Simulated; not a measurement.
Run report: CdHg2Te4, single-point calculation

System: CdHg2Te4 (P-4m2, 7 atoms in the cell).
Method: DFT PBE, scalar-relativistic, plane waves, PAW, PAW set soft_1, no spin polarisation.

The structure derives from a Materials Project entry.

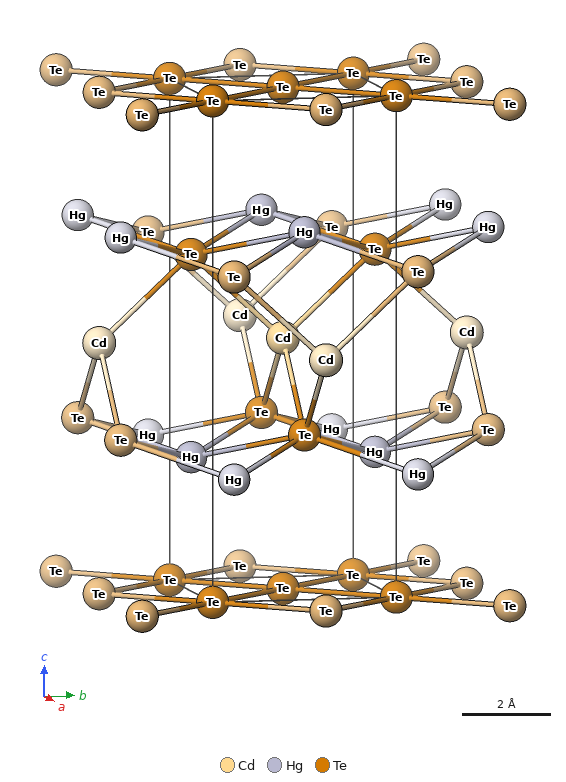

Figure 1. The structure (ball-and-stick view of the cell of the calculation, seen slightly off an axis; neighbours outside the cell are drawn fainter). An atom can appear more than once, as a periodic image.

Input file:
```yaml
crystal:
  lattice:
    - [4.3361482931, 0.0, 0.0]
    - [0.0, 4.3361482931, 0.0]
    - [0.0, 0.0, 11.6083473941]
  atoms:
    - { symbol: Cd, position: [0.5, 0.5, 0.5] }
    - { symbol: Hg, position: [0.5, 0.0, 0.2671944108] }
    - { symbol: Hg, position: [0.0, 0.5, 0.7328055892] }
    - { symbol: Te, position: [0.5, 0.0, 0.671361165] }
    - { symbol: Te, position: [0.0, 0.5, 0.328638835] }
    - { symbol: Te, position: [0.5, 0.5, 0.0] }
    - { symbol: Te, position: [0.0, 0.0, 0.0] }
basis:
  ecutwfc: 420
kpoints:
  mp_grid: { grid: [10, 10, 4] }
hamiltonian:
  xc: pbe
  pseudopotentials: { kind: paw, paw: { folder: soft_1 } }
scf:
  occupations: { method: gaussian, width: 0.15 }
output:
  forces: true
  stress: true
  eigenvalues: true
  write_density: true
  write_potential: true
  elf: true
  volumetric_format: npy
```

Machine: 2 threads of Arm Neoverse N1, 98 GiB of memory available, shared host.

Launch command:
```bash
dft run input.yaml --threads 2 --pin off --max-ram 4096MiB --backend cpu --events-out ev --progress --plain --runs-dir out
```

The program's output:
```
Engine: dft, aarch64-unknown-linux-gnu
Pseudopotentials: kind: paw
Pseudopotential: Cd, paw, valence charge 20, recommended cutoff 420 eV (normal), [file]
Pseudopotential: Hg, paw, valence charge 20, recommended cutoff 420 eV (normal), [file]
Pseudopotential: Te, paw, valence charge 16, recommended cutoff 420 eV (normal), [file]
Functional definition: PBE
  parameter kappa = 0.804
  parameter beta = 0.06672455060314922
  exchange = pbe_x(kappa = kappa, mu = beta*pi^2/3)
  correlation = pbe_c(beta = beta)
Crystal: 7 atoms, lattice volume = 218.262 Å³
Basis set: ecut = 420 eV, 4271 PW (Γ), exchange–correlation on 60×60×160 points (8 copies of the dense FFT grid, shifted against one another)
Bands: 75, of which v1, the nominal top of the filled ones, is band 62 counted from 1 (61 counted from 0)
Symmetry: 8 space group operations
Space group: P-4m2 (ITA 115), of the structure as read, at distance tolerance 6.0e-5 Å
k-points: 63 of 400 (time reversal used)
Non-local potential: Cd, projectors of the file, l = 0: 3, l = 1: 2, l = 2: 2, l = 3: 1
Non-local potential: Hg, projectors of the file, l = 0: 3, l = 1: 2, l = 2: 2, l = 3: 1
Non-local potential: Te, projectors of the file, l = 0: 2, l = 1: 2, l = 2: 2, l = 3: 1
PAW form: soft (Blöchl's): semilocal exchange-correlation on the pseudo side does not see the compensation charge
PAW one-centre angular grid: Cd, 590 points (default); XC on 64 Gauss nodes
PAW one-centre angular grid: Hg, 590 points (default); XC on 64 Gauss nodes
PAW one-centre angular grid: Te, 590 points (default); XC on 64 Gauss nodes
Initial density: superposition of atomic densities (chi_scale 0.1, normalization cell, long waves kept (reshape's long-wave potential 0.86 eV rms))
Initial wavefunctions: pseudopotential atomic-orbital guess
Functional: x = pbe(κ = 0.804, μ = 0.2195149727645171), c = pbe(β = 0.06672455060314922)
SCF iter   1: F=—  HF=-63808.811253 eV  |F-HF|=—  |Δ(HF+E_count)|=         —  Δρ=3.32e-2  dr2=3.07e1  ethr=3.10e-3  ⟨swp⟩=8.6  Hψ=20162  notcnv=0  defer=29
preconditioner: auto → LDOS  [metal: Δε(μ)=0.015 eV  Ē_g=10.110 eV  σ=0.150 eV  W_gap=0.06  n_scr=56 (ndim 8)  ℏωp=19.5 eV  f_vac=0.032  D(μ)=3.49/eV (n_scr^D=18)  β→1.0]
SCF iter   2: F=—  HF=-63806.791177 eV  |F-HF|=—  |Δ(HF+E_count)|=    2.02e0  Δρ=3.00e-2  dr2=3.92e0  ethr=3.10e-3  ⟨swp⟩=3.7  Hψ=10180  notcnv=0  defer=372
SCF iter   3: F=—  HF=-63805.968236 eV  |F-HF|=—  |Δ(HF+E_count)|=   8.23e-1  Δρ=9.23e-3  dr2=4.84e-1  ethr=3.10e-3  ⟨swp⟩=3.1  Hψ=10024  notcnv=0  defer=372
SCF iter   4: F=—  HF=-63805.891179 eV  |F-HF|=—  |Δ(HF+E_count)|=   7.71e-2  Δρ=1.57e-3  dr2=3.15e-2  ethr=3.91e-4  ⟨swp⟩=2.0  Hψ=6495  notcnv=0  defer=373
SCF iter   5: F=—  HF=-63805.888046 eV  |F-HF|=—  |Δ(HF+E_count)|=   3.13e-3  Δρ=6.62e-4  dr2=1.21e-3  ethr=2.54e-5  ⟨swp⟩=2.5  Hψ=7591  notcnv=0  defer=372
SCF iter   6: F=—  HF=-63805.887763 eV  |F-HF|=—  |Δ(HF+E_count)|=   2.83e-4  Δρ=1.63e-4  dr2=8.96e-5  ethr=9.76e-7  ⟨swp⟩=2.0  Hψ=8101  notcnv=0  defer=372
SCF iter   7: F=—  HF=-63805.887739 eV  |F-HF|=—  |Δ(HF+E_count)|=   2.31e-5  Δρ=7.26e-5  dr2=1.89e-5  ethr=7.22e-8  ⟨swp⟩=2.0  Hψ=6244  notcnv=0  defer=372
SCF iter   8: F=—  HF=-63805.887736 eV  |F-HF|=—  |Δ(HF+E_count)|=   3.19e-6  Δρ=2.06e-5  dr2=1.15e-6  ethr=1.52e-8  ⟨swp⟩=2.0  Hψ=8078  notcnv=0  defer=372
SCF iter   9: F=—  HF=-63805.887736 eV  |F-HF|=—  |Δ(HF+E_count)|=   6.61e-8  Δρ=6.44e-6  dr2=1.09e-7  ethr=9.30e-10  ⟨swp⟩=2.0  Hψ=6268  notcnv=0  defer=372
SCF iter  10: F=-63805.887736 eV  HF=-63805.887736 eV  |F-HF|=5.09e-11  |Δ(HF+E_count)|=   2.00e-8  Δρ=1.66e-6  dr2=6.70e-9  ethr=8.06e-11  ⟨swp⟩=18.9  Hψ=38063  notcnv=0
SCF 1 converged in 10 iterations: F = -63805.887736 eV  dr2 = 6.70e-9
  greatest PAW one-centre occupation: 1.000 electrons in one spin orbital (limit 2), on the Hg atom at site 2 (counted from 0), in its partial waves of l = 0
```

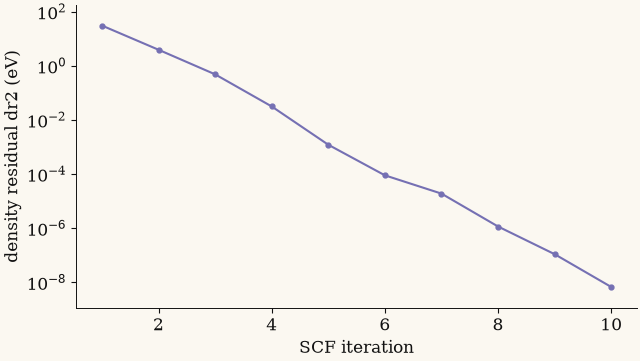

Figure 2. Convergence of the self-consistent field: density residual dr2 against the SCF iteration. The residual falls at every step.

```
SCF converged after 10 iterations
Free energy (F): -63805.887736 eV
Harris-Foulkes:  -63805.887736 eV  (|F-HF|=5.09e-11)
Internal energy: -63805.851170 eV  (E = F + TS)
E sigma→0 (E₀):  -63805.869453 eV
Entropy (-TS):   -0.036567 eV (-5.224 meV/atom)
Fermi energy:    9.538883 eV
--- Per-component energies (eV) ---
  E_band       = -2447.437828
  E_kinetic    = 2276.510307
  E_local      = -16394.493596  (includes V_loc(G=0)·N_el)
  E_nonlocal   = 545.938099
  E_hartree    = 7634.985206
  E_xc         = -1065.384712
  E_vxc        = -1100.249972  (∫ρ·V_xc dr)
  E_paw        = -42694.135585  (= ΣΔE_a)
  E_vpaw       = -3045.113649  (= ΣTr[D̂ρ^β])
  E_aug_tail   = 0.001657  (compensation charges beyond the density's cutoff)
  E_ewald      = -14109.272545
  E_smearing   = -0.036567  (= −TS)
  E_closure    = 0.000000  (closes the sum)
  Σ components = -63805.887736   (vs F -63805.887736, Δ=0.00e0)
--- Forces (eV/Å), atoms counted from 1 ---
  atom   1  Cd    -0.00000000     0.00000000     0.00000000
  atom   2  Hg     0.00000000     0.00000000     0.01654196
  atom   3  Hg    -0.00000000     0.00000000    -0.01654196
  atom   4  Te    -0.00000000     0.00000000    -0.01176382
  atom   5  Te     0.00000000     0.00000000     0.01176382
  atom   6  Te    -0.00000000     0.00000000     0.00000000
  atom   7  Te     0.00000000     0.00000000     0.00000000
  max |Σ_I F_I| component: 2.08e-17 eV/Å
--- Stress (GPa, compression-positive) ---
        0.119914       0.000000      -0.000000
        0.000000       0.119914       0.000000
       -0.000000       0.000000       0.180997
  P = ⅓ Tr σ = 0.1403 GPa (1.403 kbar)
--- Band table (eV; the first three rows and the last of 63) ---
  k-point 0: bands = ["-104.9651", "-104.9651", "-93.1037", "-54.1613", "-54.1588", "-54.1588", "-53.3292", "-53.3292", "-53.3290", "-53.3290", "-53.3138", "-53.3138", "-27.6048", "-27.5659", "-27.4995", "-27.4551", "-27.4141", "-27.4141", "-27.3790", "-27.3483", "-27.3483", "-27.2928", "-27.1699", "-27.1698", "-27.1597", "-27.1597", "-27.1356", "-27.1356", "-27.0958", "-27.0958", "-27.0930", "-27.0930", "-3.4199", "-1.9785", "-1.7888", "0.8646", "0.8646", "0.9461", "0.9674", "1.0650", "1.2025", "3.0433", "3.0679", "3.1213", "3.1851", "3.1873", "3.1946", "3.1946", "3.2165", "3.2612", "3.2612", "5.0332", "5.5552", "5.8391", "5.8391", "7.2044", "7.8299", "7.8299", "7.9926", "8.3450", "8.3450", "8.6933", "10.1230", "12.2481", "12.3205", "12.3521", "12.3521", "13.3826", "14.0423", "14.5638", "14.5694", "14.5694", "14.9724", "15.5341", "15.5341"]
  k-point 1: bands = ["-104.9651", "-104.9651", "-93.1037", "-54.1613", "-54.1588", "-54.1588", "-53.3292", "-53.3292", "-53.3290", "-53.3290", "-53.3138", "-53.3138", "-27.6048", "-27.5659", "-27.4995", "-27.4551", "-27.4141", "-27.4141", "-27.3790", "-27.3483", "-27.3483", "-27.2928", "-27.1699", "-27.1698", "-27.1597", "-27.1597", "-27.1356", "-27.1356", "-27.0958", "-27.0958", "-27.0930", "-27.0930", "-3.4191", "-1.9953", "-1.7719", "0.8646", "0.8646", "0.9490", "0.9676", "1.0650", "1.2022", "3.0357", "3.0780", "3.1132", "3.1851", "3.1873", "3.1991", "3.1991", "3.2346", "3.2562", "3.2562", "4.7825", "5.8425", "5.8425", "5.9562", "7.0136", "7.8047", "7.8047", "8.0531", "8.3707", "8.3707", "8.6513", "10.1230", "11.9588", "12.3521", "12.3521", "12.6313", "13.0229", "14.4321", "14.4598", "14.4598", "14.6918", "15.1488", "15.7705", "15.7705"]
  k-point 2: bands = ["-104.9651", "-104.9651", "-93.1037", "-54.1613", "-54.1588", "-54.1588", "-53.3292", "-53.3292", "-53.3290", "-53.3290", "-53.3138", "-53.3138", "-27.6048", "-27.5659", "-27.4995", "-27.4550", "-27.4141", "-27.4141", "-27.3790", "-27.3483", "-27.3483", "-27.2928", "-27.1699", "-27.1698", "-27.1597", "-27.1597", "-27.1356", "-27.1356", "-27.0958", "-27.0958", "-27.0930", "-27.0930", "-3.4183", "-2.0100", "-1.7573", "0.8646", "0.8646", "0.9520", "0.9679", "1.0650", "1.2018", "3.0302", "3.0929", "3.0990", "3.1850", "3.1873", "3.2045", "3.2045", "3.2503", "3.2503", "3.2529", "4.6301", "5.8459", "5.8459", "6.5362", "6.5511", "7.7815", "7.7815", "8.1141", "8.3944", "8.3944", "8.6005", "10.1231", "11.8827", "12.3521", "12.3521", "12.5328", "13.0239", "14.3743", "14.3743", "14.5297", "14.8463", "15.6065", "16.0460", "16.0460"]
  k-point 62: bands = ["-104.9651", "-104.9651", "-93.1037", "-54.1613", "-54.1589", "-54.1589", "-53.3291", "-53.3291", "-53.3291", "-53.3291", "-53.3140", "-53.3140", "-27.5580", "-27.5509", "-27.5220", "-27.5106", "-27.4153", "-27.4153", "-27.3580", "-27.3476", "-27.3476", "-27.2943", "-27.1679", "-27.1679", "-27.1603", "-27.1603", "-27.1360", "-27.1357", "-27.0961", "-27.0960", "-27.0922", "-27.0922", "-1.3535", "-1.3535", "-1.1907", "-1.1479", "0.9231", "0.9743", "1.0438", "1.1023", "1.1023", "2.9650", "3.0546", "3.1383", "3.1727", "3.1727", "3.1781", "3.3729", "3.3729", "3.5449", "3.5449", "4.0225", "4.0225", "5.0366", "5.9868", "6.3106", "6.5341", "6.5341", "6.6929", "7.9354", "7.9354", "8.1222", "8.5522", "10.7995", "12.4307", "12.4307", "13.9829", "14.0985", "14.0985", "14.1549", "14.1549", "14.1653", "14.9160", "17.4556", "17.9031"]
```

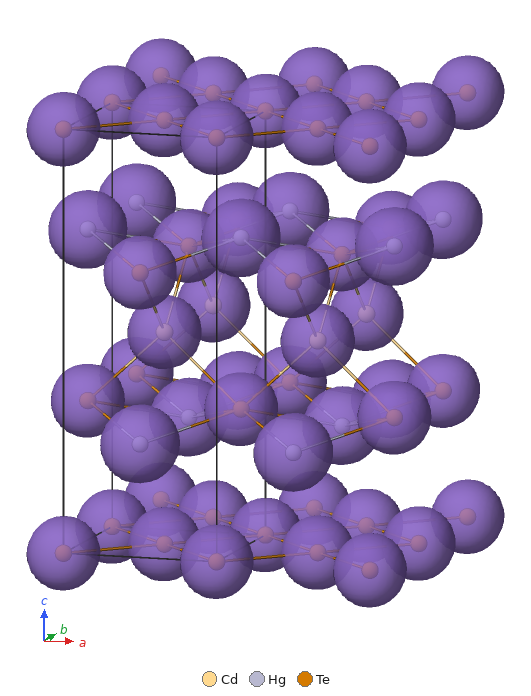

Figure 3. Isosurface of the valence pseudo-density at 0.6 e/Å³ (purple), seen slightly off an axis. Sticks mark near contacts. The outline is the cell set on symmetry axes. At this value the density breaks into separate islands; it holds about 75 % of the electrons treated as valence (semicore included). It is pinched off along the Cd–Te (2.94 Å), Te–Te (3.07 Å) and Hg–Te (3.15 Å) contacts. On the grid the lowest density along these lines, outside the cores, is 0.26 e/Å³ (Cd–Te, 2.94 Å), 0.27 e/Å³ (Te–Te, 3.07 Å) and 0.21 e/Å³ (Hg–Te, 3.15 Å). Core electrons are frozen (PAW), so the fields are smoothed inside the atomic spheres.

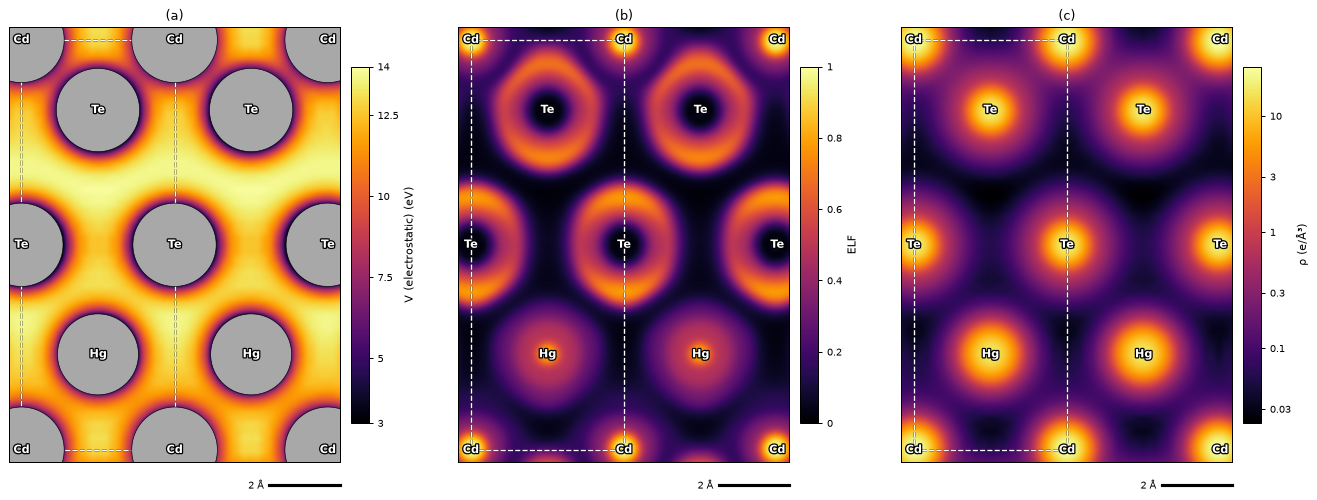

Figure 4. (a) electrostatic potential (local pseudopotential plus Hartree) felt by an electron; (b) electron localisation function; (c) valence pseudo-density on the (010) plane of the conventional cell. Grey discs, where drawn, cover atomic cores. Cd–Te (2.94 Å): the density is about 0.28 e/Å³ at the midpoint; the ELF peaks at about 0.65 in the valence shell of Te, 1.3 Å from its nucleus, and drops to about 0.20 between the two atoms. Away from the nuclei the density in this plane falls to 0.02 e/Å³ at its lowest. The strong features right at Cd and Hg lie inside the PAW spheres (semicore, d or f shells) and say nothing about bonding. Outside the cores the potential energy rises away from the atoms and is highest about 2.3 Å from the nearest atoms; outside the discs it spans about 10 eV, and its zero is arbitrary.

Summary:

| quantity | value |
| --- | --- |
| outcome | converged |
| space group (tolerance 0.01 Å) | P-4m2 (115) |
| electrons treated | 124 |
| free energy | −63805.8877 eV |
| Fermi energy | 9.539 eV |
| gap on the k-point mesh | none (metallic) |
| pressure | 0.14 GPa |
| largest force (length of the vector) | 0.017 eV/Å |
| wall time | 2.1 min (CPU time 4.2 min) |
| peak memory | 0.95 GiB |

Remarks:

Spin–orbit coupling is left out, which matters for Hg.
